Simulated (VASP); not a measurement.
The VASP input:

POSCAR:
```
IrO2                                    
1.0
    4.4837704648      0.0000000000      0.0000000000
   -0.0000000000      4.4837704648      0.0000000000
    0.0000000000      0.0000000000      3.1637946960
  Ir              O             
     2     4
Direct
     0.0000000000000000    0.0000000000000000    0.0000000000000000
     0.5000000000000000    0.5000000000000000    0.5000000000000000
     0.3088508816894303    0.3088508816894303    0.0000000000000000
     0.1911491183105698    0.8088508816894302    0.5000000000000000
     0.6911491183105698    0.6911491183105698    0.0000000000000000
     0.8088508816894302    0.1911491183105698    0.5000000000000000
```

INCAR.step1:
```
SYSTEM = IrO2
PREC     = Accurate       ! precision mode
ENCUT    = 520            ! plane-wave cutoff, eV
EDIFF    = 1E-7           ! SCF threshold, eV
ISMEAR   = 1              ! smearing method
SIGMA    = 0.1            ! smearing width, eV
LREAL    = .FALSE.        ! projectors in reciprocal space
LASPH    = .TRUE.         ! aspherical terms in the spheres
NELM     = 80             ! most SCF steps
ALGO     = Normal         ! electronic algorithm
ISIF     = 2              ! what is computed and relaxed
LWAVE    = .FALSE.        ! write WAVECAR
LCHARG   = .TRUE.         ! write CHGCAR
LMAXMIX  = 4              ! l up to which the mixer works
GGA      = PE             ! functional
KPAR     = 4
```

KPOINTS.step1:
```
Automatic mesh
0
G
  8 8 12
  0 0 0
```

INCAR.step2:
```
SYSTEM = IrO2
PREC     = Accurate       ! precision mode
ENCUT    = 520            ! plane-wave cutoff, eV
EDIFF    = 1E-7           ! SCF threshold, eV
ISMEAR   = -5             ! smearing method
SIGMA    = 0.1            ! smearing width, eV
LREAL    = .FALSE.        ! projectors in reciprocal space
LASPH    = .TRUE.         ! aspherical terms in the spheres
NELM     = 80             ! most SCF steps
ALGO     = Normal         ! electronic algorithm
ISIF     = 2              ! what is computed and relaxed
LWAVE    = .FALSE.        ! write WAVECAR
LCHARG   = .FALSE.        ! write CHGCAR
LMAXMIX  = 4              ! l up to which the mixer works
GGA      = PE             ! functional
LORBIT   = 11             ! projections on sites
KPAR     = 4            
NEDOS    = 2001           ! points of the DOS
ICHARG   = 11             ! starting density
```

KPOINTS.step2:
```
Automatic mesh
0
G
  12 12 18
  0 0 0
```

System: rutile-type IrO$_{2}$, space group P4_2/mnm, 6 atoms in the cell.

Level of theory: PBE, VASP PAW PBE potentials, release 64 (Ir, O), no spin polarisation, no spin-orbit coupling, 8×8×12 k mesh in the self-consistent step, 520 eV cutoff, Methfessel-Paxton smearing of 0.1 eV; code VASP 6.6.1.

What will the density of states look like?

It is a metal. The density of states at the Fermi level is about 3 per eV and cell (mean within 0.25 eV), or 0.49 per atom. By projected weight, the states within 0.3 eV of the Fermi level are Ir (64 %) and O (36 %). The tallest peak in the window is at −8.0 eV; by projected weight it is Ir (52 %) and O (48 %).

The density of states was taken on a 12×12×18 mesh with the tetrahedron method. Spin-orbit coupling is left out, which matters for Ir. The cell was derived from a database entry in an earlier step, so it needn't be the measured one.

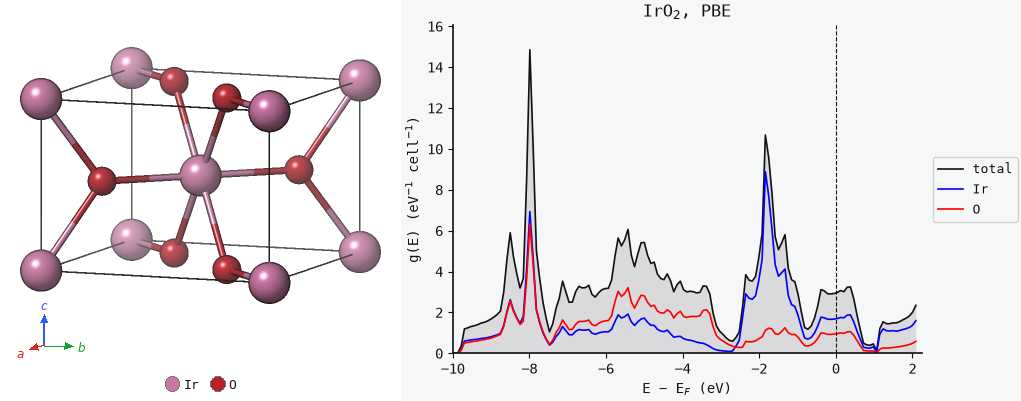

Density of states, beside the structure. Energies are counted from the Fermi level. The partial curves are projected inside the PAW spheres; the rest of the total lies in parts that aren't drawn and between the spheres.

The VASP run behind this (6 atoms in its input) needed 1.8 min (wall time) on 4 MPI ranks of Intel Xeon Platinum 8259CL (Skylake/Cascade Lake). Launch command: `mpirun -np 4 vasp_std > vasp.out`. The host was shared, so the time is rough.
